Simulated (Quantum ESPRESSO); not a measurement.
# Run report: HfS2, relaxation of cell and atoms (part 1 of 3)

System: HfS2 (3 atoms in the cell).
Method: Kohn-Sham DFT of a periodic cell, rev-vdW-DF2, PseudoDojo 0.4.1 SR PBE standard, no spin polarisation (Quantum ESPRESSO 7.5).

The structure derives from a Materials Project entry.

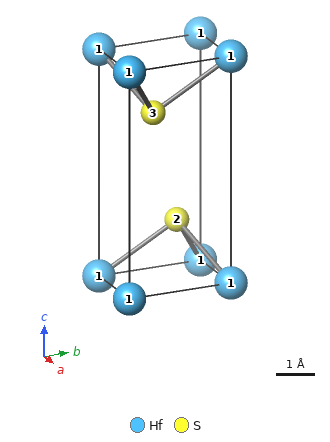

Fig. 1: The structure as given in the input (ball-and-stick view of the cell of the calculation, seen slightly off an axis; atoms are numbered from 1 in the order of the input). Near neighbours in the crystal (not all of them lie inside the picture): Hf has 6 S at 2.54 Å; S has 3 Hf at 2.54 Å.

## The input
```
&CONTROL
  calculation = 'vc-relax'
  prefix = 'pwscf'
  outdir = './tmp'
  pseudo_dir = './pseudo'
  tprnfor = .true.
  tstress = .true.
  disk_io = 'low'
  nstep = 40
  forc_conv_thr = 0.0004
  etot_conv_thr = 1d-05
/
&SYSTEM
  ibrav = 0
  nat = 3
  ntyp = 2
  ecutwfc = 58
  nbnd = 19
  input_dft = 'vdw-df2-b86r'
  occupations = 'smearing'
  smearing = 'fd'
  degauss = 0.00367493
/
&ELECTRONS
  conv_thr = 6d-10
  electron_maxstep = 120
  mixing_beta = 0.5
/
&IONS
  ion_dynamics = 'bfgs'
/
&CELL
  cell_dynamics = 'bfgs'
  press = 0
  press_conv_thr = 0.3
/
ATOMIC_SPECIES
Hf   178.4900 Hf.upf
S     32.0600 S.upf
CELL_PARAMETERS bohr
   6.8779684858    0.0000000000    0.0000000000
  -3.4389842429    5.9564954351    0.0000000000
   0.0000000000    0.0000000000   11.4433545989
ATOMIC_POSITIONS bohr
Hf     0.0000000000    0.0000000000    0.0000000000
S     -0.0000000003    3.9709969569    2.7011803942
S      3.4389842432    1.9854984782    8.7421742047
K_POINTS automatic
8 8 5 0 0 0
```

Hardware: 1 thread of Arm Neoverse V1, 24 GiB of memory available, shared host.

Command:
```bash
OMP_NUM_THREADS=1 pw.x -in pw.in > pw.out
```

## The program's output
```
This program is part of the open-source Quantum ESPRESSO suite
     for quantum simulation of materials; please cite
         "P. Giannozzi et al., J. Phys.:Condens. Matter 21 395502 (2009);
         "P. Giannozzi et al., J. Phys.:Condens. Matter 29 465901 (2017);
         "P. Giannozzi et al., J. Chem. Phys. 152 154105 (2020);
          URL
     in publications or presentations arising from this work. More details at

     IMPORTANT: XC functional enforced from input :
     Exchange-correlation= VDW-DF2-B86R
                           (   1   4  26   0   2   0   0)
     Any further DFT definition will be discarded
     Please, verify this is what you really want

     Message from routine setup:
     using ibrav=0 with symmetry is DISCOURAGED, use correct ibrav instead

     G-vector sticks info
     --------------------
     sticks:   dense  smooth     PW     G-vecs:    dense   smooth      PW
     Sum         757     757    211                27991    27991    4379

     Using Slab Decomposition

     bravais-lattice index     =            0
     lattice parameter (alat)  =       6.8780  a.u.
     unit-cell volume          =     468.8181 (a.u.)^3
     number of atoms/cell      =            3
     number of atomic types    =            2
     number of electrons       =        24.00
     number of Kohn-Sham states=           19
     kinetic-energy cutoff     =      58.0000  Ry
     charge density cutoff     =     232.0000  Ry
     scf convergence threshold =      6.0E-10
     mixing beta               =       0.5000
     number of iterations used =            8  plain     mixing
     energy convergence thresh.=      1.0E-05
     force convergence thresh. =      4.0E-04
     press convergence thresh. =      3.0E-01
     Exchange-correlation= VDW-DF2-B86R
                           (   1   4  26   0   2   0   0)
     nstep                     =           40

     celldm(1)=   6.877968  celldm(2)=   0.000000  celldm(3)=   0.000000
     celldm(4)=   0.000000  celldm(5)=   0.000000  celldm(6)=   0.000000

     crystal axes: (cart. coord. in units of alat)
               a(1) = (   1.000000   0.000000   0.000000 )
               a(2) = (  -0.500000   0.866025   0.000000 )
               a(3) = (   0.000000   0.000000   1.663770 )

     reciprocal axes: (cart. coord. in units 2 pi/alat)
               b(1) = (  1.000000  0.577350 -0.000000 )
               b(2) = (  0.000000  1.154701  0.000000 )
               b(3) = (  0.000000 -0.000000  0.601045 )

     PseudoPot. # 1 for Hf read from file:
     Hf.upf
     Pseudo is Norm-conserving + core correction, Zval = 12.0
     Generated using ONCVPSP code by D. R. Hamann
     Using radial grid of 1656 points,  8 beta functions with:
                l(1) =   0
                l(2) =   0
                l(3) =   1
                l(4) =   1
                l(5) =   2
                l(6) =   2
                l(7) =   3
                l(8) =   3

     PseudoPot. # 2 for S  read from file:
     S.upf
     Pseudo is Norm-conserving + core correction, Zval =  6.0
     Generated using ONCVPSP code by D. R. Hamann
     Using radial grid of 1146 points,  6 beta functions with:
                l(1) =   0
                l(2) =   0
                l(3) =   1
                l(4) =   1
                l(5) =   2
                l(6) =   2

     atomic species   valence    mass     pseudopotential
     Hf               12.00   178.49000     Hf( 1.00)
     S                 6.00    32.06000     S ( 1.00)

     12 Sym. Ops., with inversion, found

   Cartesian axes

     site n.     atom                  positions (alat units)
         1        Hf     tau(   1) = (   0.0000000   0.0000000   0.0000000  )
         2        S      tau(   2) = (  -0.0000000   0.5773503   0.3927294  )
         3        S      tau(   3) = (   0.5000000   0.2886751   1.2710402  )

     number of k points=    40  Fermi-Dirac smearing, width (Ry)=  0.0037
                       cart. coord. in units 2pi/alat
        k(    1) = (   0.0000000   0.0000000   0.0000000), wk =   0.0062500
        k(    2) = (   0.0000000   0.0000000   0.1202090), wk =   0.0125000
        k(    3) = (   0.0000000   0.0000000   0.2404179), wk =   0.0125000
        k(    4) = (   0.0000000   0.1443376   0.0000000), wk =   0.0375000
        k(    5) = (   0.0000000   0.1443376   0.1202090), wk =   0.0375000
        k(    6) = (   0.0000000   0.1443376   0.2404179), wk =   0.0375000
        k(    7) = (   0.0000000   0.2886751   0.0000000), wk =   0.0375000
        k(    8) = (   0.0000000   0.2886751   0.1202090), wk =   0.0375000
        k(    9) = (   0.0000000   0.2886751   0.2404179), wk =   0.0375000
        k(   10) = (   0.0000000   0.4330127   0.0000000), wk =   0.0375000
        k(   11) = (   0.0000000   0.4330127   0.1202090), wk =   0.0375000
        k(   12) = (   0.0000000   0.4330127   0.2404179), wk =   0.0375000
        k(   13) = (   0.0000000  -0.5773503   0.0000000), wk =   0.0187500
        k(   14) = (   0.0000000  -0.5773503   0.1202090), wk =   0.0375000
        k(   15) = (   0.0000000  -0.5773503   0.2404179), wk =   0.0375000
        k(   16) = (   0.1250000   0.2165064   0.0000000), wk =   0.0375000
        k(   17) = (   0.1250000   0.2165064   0.1202090), wk =   0.0750000
        k(   18) = (   0.1250000   0.2165064   0.2404179), wk =   0.0750000
        k(   19) = (   0.1250000   0.3608439   0.0000000), wk =   0.0750000
        k(   20) = (   0.1250000   0.3608439   0.1202090), wk =   0.0750000
        k(   21) = (   0.1250000   0.3608439   0.2404179), wk =   0.0750000
        k(   22) = (   0.1250000   0.5051815   0.0000000), wk =   0.0750000
        k(   23) = (   0.1250000   0.5051815   0.1202090), wk =   0.0750000
        k(   24) = (   0.1250000   0.5051815   0.2404179), wk =   0.0750000
        k(   25) = (   0.2500000   0.4330127   0.0000000), wk =   0.0375000
        k(   26) = (   0.2500000   0.4330127   0.1202090), wk =   0.0750000
        k(   27) = (   0.2500000   0.4330127   0.2404179), wk =   0.0750000
        k(   28) = (   0.2500000   0.5773503   0.0000000), wk =   0.0375000
        k(   29) = (   0.2500000   0.5773503   0.1202090), wk =   0.0750000
        k(   30) = (   0.2500000   0.5773503   0.2404179), wk =   0.0750000
        k(   31) = (   0.0000000   0.1443376  -0.1202090), wk =   0.0375000
        k(   32) = (   0.0000000   0.1443376  -0.2404179), wk =   0.0375000
        k(   33) = (   0.0000000   0.2886751  -0.1202090), wk =   0.0375000
        k(   34) = (   0.0000000   0.2886751  -0.2404179), wk =   0.0375000
        k(   35) = (   0.0000000   0.4330127  -0.1202090), wk =   0.0375000
        k(   36) = (   0.0000000   0.4330127  -0.2404179), wk =   0.0375000
        k(   37) = (  -0.1250000   0.3608439  -0.1202090), wk =   0.0750000
        k(   38) = (  -0.1250000   0.3608439  -0.2404179), wk =   0.0750000
        k(   39) = (  -0.1250000   0.5051815  -0.1202090), wk =   0.0750000
        k(   40) = (  -0.1250000   0.5051815  -0.2404179), wk =   0.0750000

     Dense  grid:    27991 G-vectors     FFT dimensions: (  36,  36,  60)

     Initial potential from superposition of free atoms

     starting charge      23.9981, renormalised to      24.0000

     %%%%%%%%%%%%%%%%%%%%%%%%%%%%%%%%%%%%%%%%%%%%%%%%%%%%%%%%%%%%%%%%%%%%%%%%
     %                                                                      %
     % You are using vdW-DF, which was implemented by the Thonhauser group. %
     % Please cite the following two papers that made this development      %
     % possible and the two reviews that describe the various versions:     %
     %                                                                      %
     %   T. Thonhauser et al., PRL 115, 136402 (2015).                      %
     %   T. Thonhauser et al., PRB 76, 125112 (2007).                       %
     %   K. Berland et al., Rep. Prog. Phys. 78, 066501 (2015).             %
     %   D.C. Langreth et al., J. Phys.: Condens. Matter 21, 084203 (2009). %
     %                                                                      %
     % If you are calculating stress with vdW-DF, please also cite:         %
     %                                                                      %
     %   R. Sabatini et al., J. Phys.: Condens. Matter 24, 424209 (2012).   %
     %                                                                      %
     %%%%%%%%%%%%%%%%%%%%%%%%%%%%%%%%%%%%%%%%%%%%%%%%%%%%%%%%%%%%%%%%%%%%%%%%

     %%%%%%%%%%%%%%%%%%%%%%%%%%%%%%%%%%%%%%%%%%%%%%%%%%%%%%%%%%%%%%%%%%%%%%%%
     %                                                                      %
     %  vdW-DF NEWS:                                                        %
     %                                                                      %
     %  * vdW-DF3 is now available. DOI: 10.1021/acs.jctc.0c00471           %
     %    use with input_dft = 'vdW-DF3-opt1' or 'vdW-DF3-opt2'             %
     %                                                                      %
     %  * Unscreened and range-separated hybrid vdW-DF-cx functionals       %
     %    DOI: 10.1063/1.4986522 and 10.1088/1361-648X/ac2ad2               %
     %    use with input_dft = 'vdW-DF-cx0'    and 'vdW-DF-ahcx'            %
     %  * Unscreened and range-separated hybrid vdW-DF2-b86r functionals    %
     %    DOI: 10.1063/1.4986522 and DOI: 10.1103/PhysRevX.12.041003        %
     %    use with input_dft = 'vdW-DF2-br0' and 'vdW-DF2-ahbr'             %
     %                                                                      %
     %%%%%%%%%%%%%%%%%%%%%%%%%%%%%%%%%%%%%%%%%%%%%%%%%%%%%%%%%%%%%%%%%%%%%%%%

     Starting wfcs are   18 randomized atomic wfcs +    1 random wfcs

     Self-consistent Calculation

     iteration #  1     ecut=    58.00 Ry     beta= 0.50
     Davidson diagonalization with overlap
     ethr =  1.00E-02,  avg # of iterations =  5.0

     Threshold (ethr) on eigenvalues was too large:
     Diagonalizing with lowered threshold

     Davidson diagonalization with overlap
     ethr =  8.55E-04,  avg # of iterations =  1.2

     total energy              =    -157.36681258 Ry
     estimated scf accuracy    <       0.20419174 Ry

     iteration #  2     ecut=    58.00 Ry     beta= 0.50
     Davidson diagonalization with overlap
     ethr =  8.51E-04,  avg # of iterations =  2.0

     total energy              =    -157.40037224 Ry
     estimated scf accuracy    <       0.06732356 Ry

     iteration #  3     ecut=    58.00 Ry     beta= 0.50
     Davidson diagonalization with overlap
     ethr =  2.81E-04,  avg # of iterations =  2.3

     total energy              =    -157.41762635 Ry
     estimated scf accuracy    <       0.01354048 Ry

     iteration #  4     ecut=    58.00 Ry     beta= 0.50
     Davidson diagonalization with overlap
     ethr =  5.64E-05,  avg # of iterations =  2.6

     total energy              =    -157.41952438 Ry
     estimated scf accuracy    <       0.00081450 Ry

     iteration #  5     ecut=    58.00 Ry     beta= 0.50
     Davidson diagonalization with overlap
     ethr =  3.39E-06,  avg # of iterations =  5.3

     total energy              =    -157.41959729 Ry
     estimated scf accuracy    <       0.00009692 Ry

     iteration #  6     ecut=    58.00 Ry     beta= 0.50
     Davidson diagonalization with overlap
     ethr =  4.04E-07,  avg # of iterations =  2.0

     total energy              =    -157.41962049 Ry
     estimated scf accuracy    <       0.00000093 Ry

     iteration #  7     ecut=    58.00 Ry     beta= 0.50
     Davidson diagonalization with overlap
     ethr =  3.87E-09,  avg # of iterations =  4.0

     total energy              =    -157.41962098 Ry
     estimated scf accuracy    <       0.00000050 Ry

     iteration #  8     ecut=    58.00 Ry     beta= 0.50
     Davidson diagonalization with overlap
     ethr =  2.07E-09,  avg # of iterations =  2.0

     total energy              =    -157.41962113 Ry
     estimated scf accuracy    <       0.00000008 Ry

     iteration #  9     ecut=    58.00 Ry     beta= 0.50
     Davidson diagonalization with overlap
     ethr =  3.31E-10,  avg # of iterations =  2.0

     total energy              =    -157.41962114 Ry
     estimated scf accuracy    <          7.1E-09 Ry

     iteration # 10     ecut=    58.00 Ry     beta= 0.50
     Davidson diagonalization with overlap
     ethr =  2.95E-11,  avg # of iterations =  2.0

     End of self-consistent calculation

          k = 0.0000 0.0000 0.0000 (  3489 PWs)   bands (ev):

   -55.2900 -23.9771 -23.8748 -23.8748  -6.3441  -4.6846   2.0848   3.8834
     3.8834   6.5837   6.6133   6.6133   8.6228   8.6228   9.3008  12.0573
    12.1945  12.1945  12.5547

          k = 0.0000 0.0000 0.1202 (  3508 PWs)   bands (ev):

   -55.2900 -23.9771 -23.8749 -23.8749  -6.2936  -4.7771   2.3385   3.8923
     3.8923   6.0485   6.5816   6.5816   8.6124   8.6124   9.4403  12.3002
    12.3002  12.5017  12.7280

          k = 0.0000 0.0000 0.2404 (  3532 PWs)   bands (ev):

   -55.2900 -23.9772 -23.8749 -23.8749  -6.1990  -4.9371   2.8833   3.9070
     3.9070   5.1687   6.5310   6.5310   8.5954   8.5954   9.5552  12.4835
    12.4835  12.8434  13.6953

          k = 0.0000 0.1443 0.0000 (  3507 PWs)   bands (ev):

   -55.2890 -23.9716 -23.9033 -23.8812  -6.1651  -4.7147   2.3016   3.6798
     3.9788   5.5861   6.2096   6.6466   8.6306   9.1186   9.5708  11.6979
    12.1519  12.8080  13.7182

          k = 0.0000 0.1443 0.1202 (  3515 PWs)   bands (ev):
```

Time and hardware: the rev-vdW-DF2 cell relaxation behind this (3 atoms in its input) took 11 min of wall time on one thread of Arm Neoverse V1. The machine was shared, so the time is rough.
